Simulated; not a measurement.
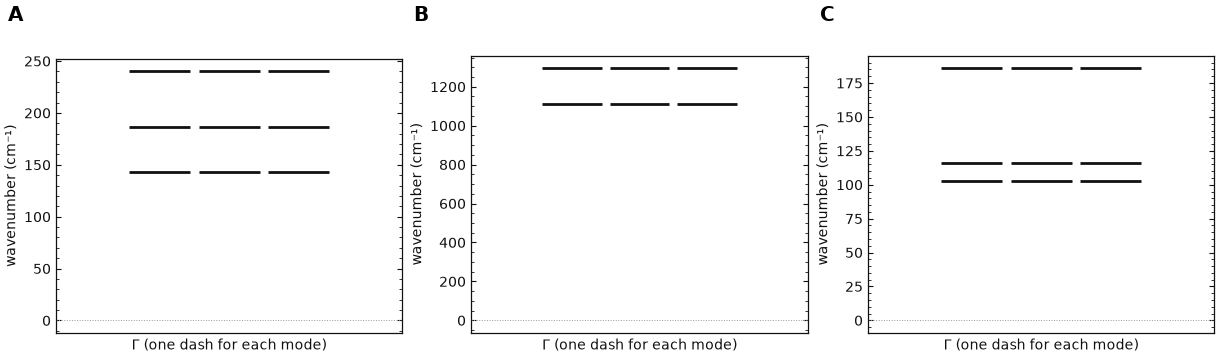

Each panel shows the zone-centre optical phonon frequencies (the three acoustic modes are left out) for one of these solids: Cu₃Pt, Pm-3m (No. 221), 12.3 Å³/atom; InPt₃, Pm-3m (No. 221), 15.9 Å³/atom; NbH₂, Fm-3m (No. 225), 7.7 Å³/atom.

How it was computed, with an electronic-structure code: harmonic phonon frequencies at the zone centre with atoms at rest in the given cell, without the long-range term of polar modes, the three translations left out, imaginary frequencies are negative; plane waves with PAW datasets, Γ-centred k mesh. Level: PBEsol, no spin polarisation.

Match the panels to the solids.

A is Cu₃Pt (modes from 142.9 to 240.2 cm⁻¹); B is NbH₂ (modes from 1111.7 to 1294.1 cm⁻¹); C is InPt₃ (modes from 103.1 to 185.8 cm⁻¹).

For Cu₃Pt, limits of the calculation: metal sensitive to the k mesh.

For InPt₃, limits of the calculation: metal sensitive to the k mesh.

For NbH₂, limits of the calculation: metal sensitive to the k mesh.

Run times: 3 timed runs behind this (PBEsol phonon) took 26 s to 7.9 min of wall time each, on one thread of Arm Neoverse V1 or Arm Neoverse V2. The hosts were shared, and the program was a development build.
